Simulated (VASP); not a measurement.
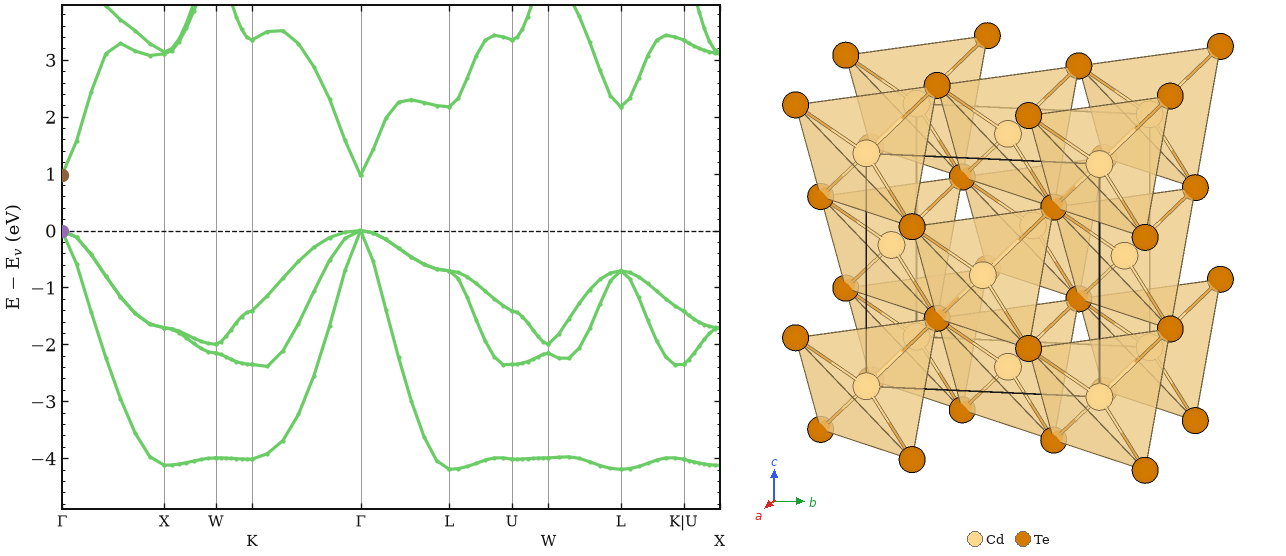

Write a caption that states what the plot shows.

Band structure of zincblende CdTe, space group F-43m, 2 atoms in the primitive cell (cubic a = 6.625 Å), beside the structure. VASP 6.6.1; PBE-EpsX, a hybrid whose share of exact exchange is set to 1/ε∞, VASP PAW PBE potentials, release 64 (Cd, Te), no spin polarisation, no spin-orbit coupling, 6×6×6 k mesh, 520 eV cutoff, Gaussian smearing of 0.02 eV. Energies are counted from the top of the valence band.

The bands leave a gap. The gap along this path is 0.97 eV and direct: both edges lie at Γ. Three bands meet at the valence-band top at Γ: it is triply degenerate (spin aside). The direct gaps are 4.76 eV at U, 4.82 eV at X and 2.88 eV at L.

The PAW data sets were made with another functional. Spin-orbit coupling is left out, which matters for Te. The cell was derived from a database entry in an earlier step, so it needn't be the measured one.

Timing: the PBE-EpsX band structure behind this (2 atoms in its input) needed 19 min (wall time) on 4 MPI ranks of Intel Xeon 6975P-C (Granite Rapids). The command was `mpirun -np 4 vasp_std > vasp.out`. The host was shared, so the time is rough.
